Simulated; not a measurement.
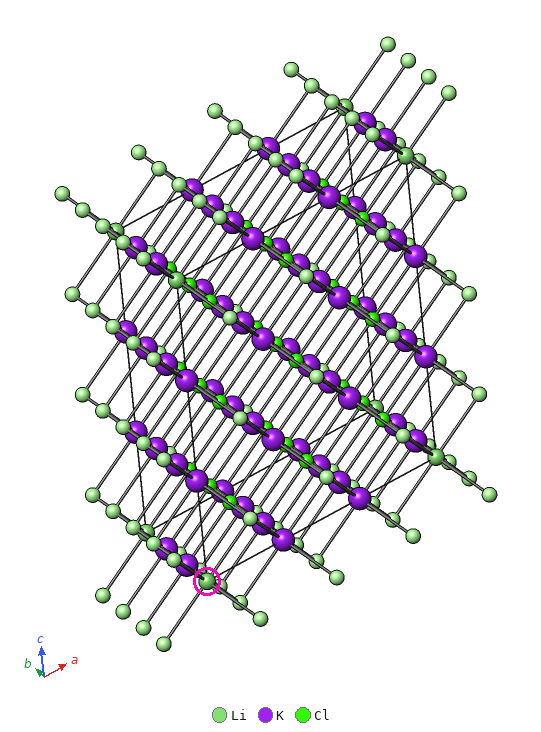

The figure gives a ball-and-stick picture of the atoms, viewed slightly off an axis. The edges of the simulation cell are marked. Bonded atoms from the next cells complete the picture, in fainter colours.

The composition is K26LiCl27.

Describe the coordination of K.

Each K has six Cl in an octahedral arrangement.

What is the environment of the ringed atom?

It is the only lithium atom in the cell, bonded to six Cl in an octahedral arrangement.

What kind of network do the bonds form?

The bonds build a three-dimensional framework.

State the coordination numbers.

As the bonds are drawn, the neighbour counts come to Cl 6.

The model was built from a structure as deposited in the Crystallography Open Database, repeated into a supercell with a point defect put in. Earlier steps of the study, as a rule a relaxation of our own, may have changed the cell and positions, so they can lie some per cent off the listed ones. A calculation with the program used it as input.

Timing: a run of the calculation behind this (54 atoms in its input) took 26 s of wall time on 4 threads of Intel Xeon Platinum 8488C (Sapphire Rapids), with a peak memory of 5.8 GiB. The host was shared, so the time is rough. The program was a development build.
